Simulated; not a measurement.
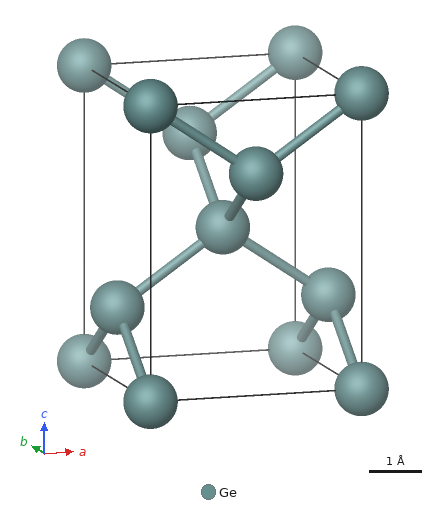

We look at a ball-and-stick model of the crystal slightly off an axis. The edges of the conventional unit cell are marked.

Cell constants: a = 4.32 Å, b = 4.32 Å, c = 5.88 Å, α = 90.00°, β = 90.00°, γ = 90.00°.

How many atoms make up the cell?

Answer. 4 (germanium), counting shared atoms by their share.

What kind of lattice is this?

Answer. Body-centred tetragonal.

Space group?

Answer. I4_1/amd (No. 141), with Ge on 4a.

Give the coordination environment of Ge.

Answer. Four Ge in a tetrahedral arrangement at about 2.6 Å.

What kind of network do the bonds form?

Answer. The bonds build a three-dimensional framework.

The structure was taken from a measured structure from the Crystallography Open Database. The cell was then strained or its atoms displaced on purpose. An electronic-structure calculation with the program was run on it.

At this level of theory the run's own cell isn't at rest (stretched, at -8 GPa), so its distances can differ from those at equilibrium, the more so the softer the solid.

Timing: the PBEsol single point behind this (2 atoms in its input) took 22 s of wall time on one thread of Intel Xeon at 2.5 GHz (Skylake/Cascade Lake), with a peak memory of 0.49 GiB. The host was shared, and the program was a development build.
